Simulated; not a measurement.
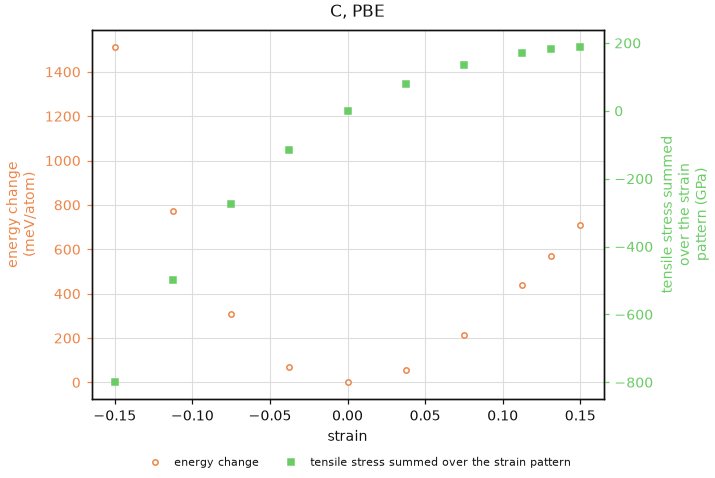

The plot gives the computed energy change and tensile stress summed over the strain pattern against strain for C, space group P6_3/mmc (No. 194).

Cell as given: a = 2.512 Å, b = 2.512 Å, c = 4.180 Å, α = 90.00°, β = 90.00°, γ = 120.00°; 4 atoms.

How it was computed, with an electronic-structure code: homogeneous strain of a crystal along one Voigt pattern with engineering shear, fractional coordinates fixed, by plane-wave density functional theory with PAW datasets, free energies less that of the undisturbed cell; scalar-relativistic. Level: PBE, no spin polarisation.

wave cutoff 420 eV; k mesh 12×12×6; occupations Gaussian; smearing width 0.05 eV; k shift (0, 0, 0) (mesh steps); start relaxed; strain pattern (1, 1, 0, 0, 0, 0) (xx yy zz yz xz xy with engineering shear).

Give the values behind the plot as a table.

```tsv
strain	energy change (meV/atom)	tensile stress summed over the strain pattern (GPa)
-0.1500	1514	-800
-0.1125	771	-498
-0.0750	311	-276
-0.0375	71	-115
0.0000	0	0
0.0375	58	80
0.0750	213	135
0.1125	438	170
0.1312	569	181
0.1500	711	190
```

Run times: 10 of the runs behind this (PBE single point; inputs of 4 atoms) took 0.58 to 0.93 s of wall time each (median 0.68 s), on 1 to 2 threads of Intel Xeon 6975P-C (Granite Rapids) or Intel Xeon Platinum 8259CL (Skylake/Cascade Lake). The hosts were shared, and the program was a development build.
